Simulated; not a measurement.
# A series of single points on Nb

System: Nb (1 atom in the cell).
Method: DFT PBEsol, scalar-relativistic, plane waves, PAW, no spin polarisation.

The 5 runs differ only in the geometry, by a strain of the cell at fixed fractional positions. Against run 3, the strain is εxx = η and εyy = η. The structure derives from an entry of the Crystallography Open Database.

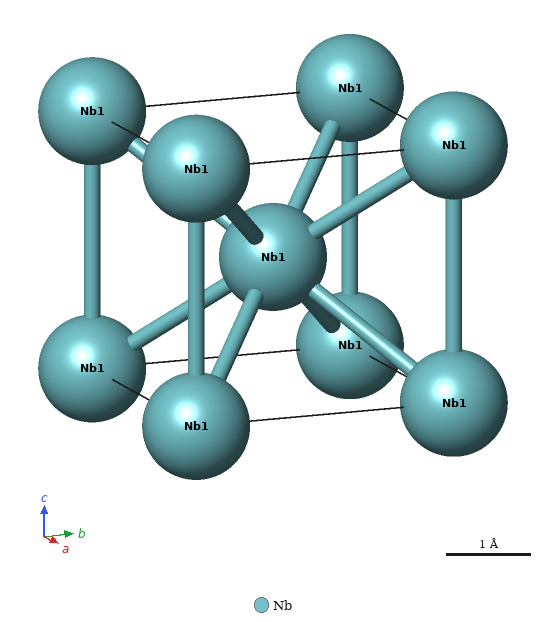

Figure 1. The structure of run 3 (ball-and-stick view of the cell 2 times as large as that of the calculation, set on its symmetry axes, seen slightly off an axis; atoms are numbered from 1 in the order of the input). An atom can appear more than once, as a periodic image.

## Input of run 3
```yaml
crystal:
  lattice:
    - [-1.66395, 1.66395, 1.5807525]
    - [1.66395, -1.66395, 1.5807525]
    - [1.66395, 1.66395, -1.5807525]
  atoms:
    - { symbol: Nb, position: [0.0, 0.0, 0.0] }
basis:
  ecutwfc: 420
kpoints:
  mp_grid: { grid: [20, 20, 20] }
hamiltonian:
  xc: pbesol
scf:
  occupations: { method: gaussian, width: 0.15 }
output:
  forces: true
  stress: true
  eigenvalues: true
```

Command:
```bash
dft run input.yaml --threads 1 --pin off --max-ram 2560MiB --backend cpu --events-out ev --progress --plain --runs-dir out
```

Lattice vectors (Å) and fractional positions of run 3:
```
  -1.663950    1.663950    1.580753
   1.663950   -1.663950    1.580753
   1.663950    1.663950   -1.580753
Nb  0.000000  0.000000  0.000000
```

Run 2 differs from it as follows:
```diff
-    - [-1.66395, 1.66395, 1.5807525]
-    - [1.66395, -1.66395, 1.5807525]
-    - [1.66395, 1.66395, -1.5807525]
+    - [-1.62235125, 1.62235125, 1.5807525]
+    - [1.62235125, -1.62235125, 1.5807525]
+    - [1.62235125, 1.62235125, -1.5807525]
```

## Results, with one run withheld

| run | strain parameter η (%) | free energy per atom, from the lowest run given (meV) | pressure (GPa) |
| --- | --- | --- | --- |
| 1 | −5.0000 | 100.90 | 22.75 |
| 2 | −2.5000 | ? | ? |
| 3 | 0.0000 | 0.00 | 0.18 |
| 4 | 2.5000 | 32.72 | −7.81 |
| 5 | 5.0000 | 108.82 | −14.18 |

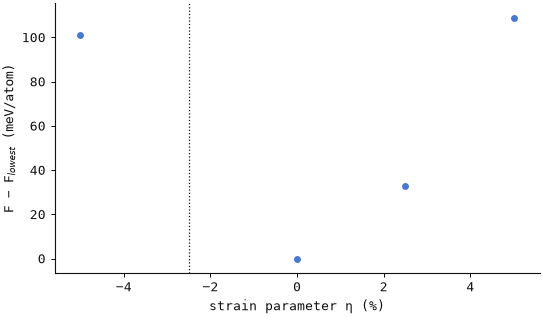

Figure 2. Free energy per atom of the runs given; the dotted line marks run 2.

Estimate the energy of run 2 from the others.

A quadratic polynomial in the coordinate, fitted to the 4 runs given, misses them by at most 2.63 meV per atom. With x = η − 0.6250, it reads F = 4.1645 + 6.0844 x + 4.1286 x² (meV per atom). At run 2 it gives 25.47 meV per atom, and the run itself gives 18.82. The fit has its minimum at η = −0.1119 %. The fit misses that run by 6.65 meV per atom.

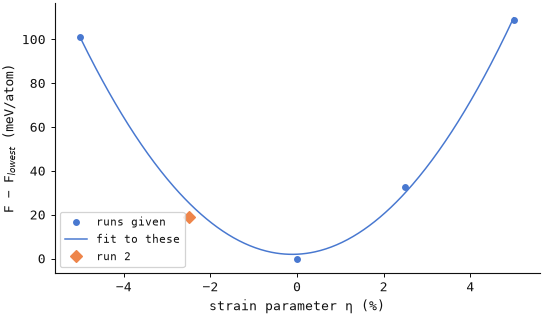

Figure 3. The fit and the withheld run.

## Output, shortened to warnings, some set-up lines, iterations and results (run 2)
```
Basis set: ecut = 420 eV, 321 PW (Γ), exchange–correlation on 40×40×40 points (8 copies of the dense FFT grid, shifted against one another)
Symmetry: 16 space group operations
k-points: 641 of 8000
Initial density: superposition of atomic densities (neutral atoms: chi_scale 0, normalization atom), corrected by the library's trained network
[...]
SCF iter   1: F=—  HF=-4495.433841 eV  |F-HF|=—  |Δ(HF+E_count)|=         —  Δρ=6.27e-3  dr2=4.76e-3  ethr=1.77e-3  ⟨swp⟩=5.0  Hψ=40094  notcnv=0
SCF iter   2: F=—  HF=-4495.432171 eV  |F-HF|=—  |Δ(HF+E_count)|=   1.67e-3  Δρ=2.17e-3  dr2=2.73e-4  ethr=3.66e-5  ⟨swp⟩=2.2  Hψ=15005  notcnv=0
SCF iter   3: F=—  HF=-4495.432127 eV  |F-HF|=—  |Δ(HF+E_count)|=   4.38e-5  Δρ=7.15e-4  dr2=2.74e-5  ethr=2.10e-6  ⟨swp⟩=1.0  Hψ=6891  notcnv=0
SCF iter   4: F=—  HF=-4495.432125 eV  |F-HF|=—  |Δ(HF+E_count)|=   2.07e-6  Δρ=3.44e-5  dr2=7.43e-8  ethr=2.11e-7  ⟨swp⟩=1.0  Hψ=6891  notcnv=0
SCF iter   5: F=-4495.432125 eV  HF=-4495.432125 eV  |F-HF|=5.78e-10  |Δ(HF+E_count)|=   6.62e-8  Δρ=4.47e-6  dr2=1.20e-9  ethr=5.72e-10  ⟨swp⟩=2.2  Hψ=10971  notcnv=0
SCF iter   6: F=-4495.432125 eV  HF=-4495.432125 eV  |F-HF|=9.09e-13  |Δ(HF+E_count)|=  3.50e-10  Δρ=4.66e-7  dr2=1.06e-11  ethr=9.20e-12  ⟨swp⟩=2.0  Hψ=22841  notcnv=0
SCF 1 converged in 6 iterations: F = -4495.432125 eV  dr2 = 1.06e-11
SCF converged after 6 iterations
Free energy (F): -4495.432125 eV
Harris-Foulkes:  -4495.432125 eV  (|F-HF|=9.09e-13)
Internal energy: -4495.416943 eV  (E = F + TS)
E sigma→0 (E₀):  -4495.424534 eV
Entropy (-TS):   -0.015183 eV (-15.183 meV/atom)
Fermi energy:    19.334152 eV
--- Per-component energies (eV) ---
  E_band       = -46.314568
  E_kinetic    = 398.415183
  E_local      = -648.310054  (includes V_loc(G=0)·N_el)
  E_nonlocal   = 122.184134
  E_hartree    = 202.441611
  E_xc         = -175.664872
  E_vxc        = -214.080957  (∫ρ·V_xc dr)
  E_paw        = -3018.103302  (= ΣΔE_a)
  E_vpaw       = -109.406112  (= ΣTr[D̂ρ^β])
  E_aug_tail   = 0.000006  (compensation charges beyond the density's cutoff)
  E_ewald      = -1376.568358
  E_core_change = 0.188709  (= ΣΔE_core)
  E_smearing   = -0.015183  (= −TS)
  E_closure    = -0.000000  (closes the sum)
  Σ components = -4495.432125   (vs F -4495.432125, Δ=0.00e0)
--- Forces (eV/Å), atoms counted from 1 ---
  atom   1  Nb    -0.00000000     0.00000000     0.00000000
  max |Σ_I F_I| component: 4.93e-32 eV/Å
--- Stress (GPa, compression-positive) ---
        9.065384      -0.000000      -0.000000
       -0.000000       9.065384      -0.000000
        0.000000       0.000000      12.485610
  P = ⅓ Tr σ = 10.2055 GPa (102.055 kbar)
```

Timing: 5 timed runs behind this (PBEsol single point) needed 2.6 to 7.6 s of wall time each (median 6.6 s), on one thread of Arm Neoverse V1. The hosts were shared, and the program was a development build.
